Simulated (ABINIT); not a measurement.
NiSi: single-point calculation (part 3 of 3)

The same run, continued: NiSi (Pmmn, 4 atoms in the cell); Kohn-Sham DFT of a periodic cell, PBE, JTH PAW PBE v2.0, spin-polarised (ABINIT 10.8.3); cutoff 1115.67 eV, 9×8×6 k-mesh, fermi-dirac of 0.05 eV, collinear spins. The structure derives from a Materials Project entry.

Geometry of the input (Å; fractional positions):
```
2.9428  0.0000  0.0000
0.0000  3.2803  0.0000
0.0000  0.0000  4.6774
Ni 0.5000  0.5000  0.3425
Ni 0.0000  0.0000  0.6575
Si 0.5000  0.5000  0.8431
Si 0.0000  0.0000  0.1569
```

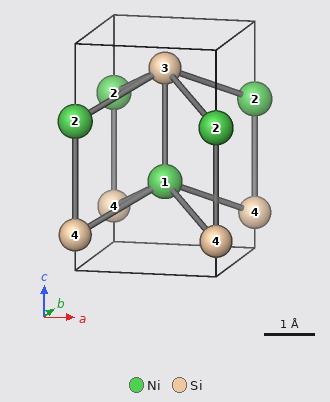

The input geometry (ball-and-stick view of the cell of the calculation, seen slightly off an axis; atoms are numbered from 1 in the order of the input).

Results in brief:

| quantity | value |
| --- | --- |
| outcome | converged |
| space group (tolerance 0.01 Å) | Pmmn (59) |
| electrons treated | 44 |
| free energy | −9517.8286 eV |
| Fermi energy | 12.339 eV |
| gap on the k-point mesh | none (metallic) |
| net moment of the cell | 0.00 μB |
| pressure | 7.02 GPa |
| largest force (length of the vector) | 0.045 eV/Å |
| hardware | 4 threads of Arm Neoverse V1, 24 GiB of memory available, shared host |
| wall time | 10 min (CPU time 42 min) |
| peak memory | 1.1 GiB |

Remarks:

The cell is under a pressure of 7.0 GPa at this level, so it is not at its volume of zero pressure.
